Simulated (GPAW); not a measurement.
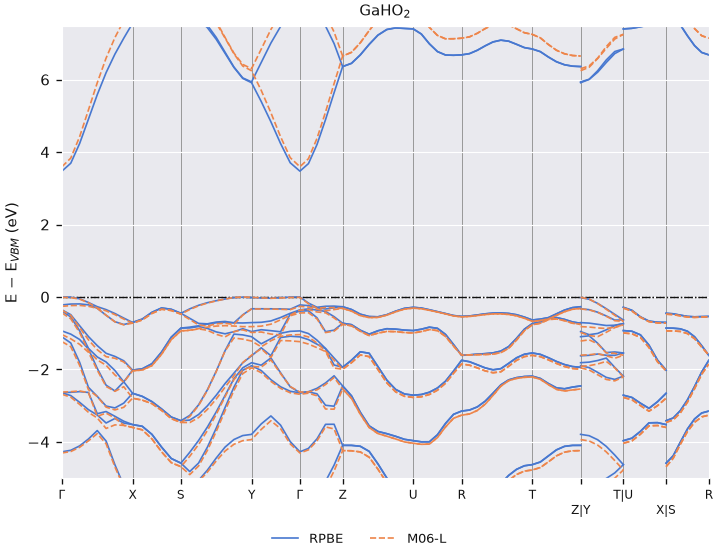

Band structures of GaHO₂, space group Pmn2_1, 8 atoms in the cell (a = 2.96 Å, b = 4.33 Å, c = 4.90 Å, α = 90.00°, β = 90.00°, γ = 90.00°), by two methods on the same cell. Each is counted from its own valence-band top.

Question: How do the methods compare?

Answer: RPBE gives a gap of 3.47 eV along the path and M06-L gives a gap of 3.60 eV along the path. Over the top 3 filled bands the two differ by 0.03 eV on average.

Settings. RPBE: RPBE with D3(BJ) dispersion, the program's PAW data sets (release 1.2.1) made for this functional, no spin polarisation, no spin-orbit coupling, 6×5×4 k mesh, 800 eV cutoff, Fermi-Dirac smearing of 0.05 eV (GPAW 26.7.0). M06-L: M06-L with D4 dispersion, GPAW PAW data sets (gpaw-data 1.2.1), no spin polarisation, no spin-orbit coupling, 5×3×3 k mesh, 800 eV cutoff, Fermi-Dirac smearing of 0.05 eV (GPAW).

In reduced coordinates of the cell that was run, X is (0.5, 0, 0), S is (0.5, 0.5, 0), Y is (0, 0.5, 0), Z is (0, 0, 0.5), U is (0.5, 0, 0.5), R is (0.5, 0.5, 0.5) and T is (0, 0.5, 0.5). The cell is at 2 GPa in RPBE and 7 GPa in M06-L. The cell comes from a database of computed structures, and whether it is the stable form of this composition wasn't checked. The potentials hold the d shell of Ga in the core, which widens gaps. LDA, GGA and most meta-GGA functionals understate gaps. M06-L: the k mesh is coarse, so the values aren't converged. M06-L: the PAW data sets were made with another functional.

Wall times with 8 atoms in the input: RPBE+D3(BJ) band structure, 2.3 min; M06-L+D4 band structure, 4.7 min. They ran on one thread of Arm Neoverse V2. Each time covers all that its run computed. The hosts were shared with other jobs, which can slow a run.
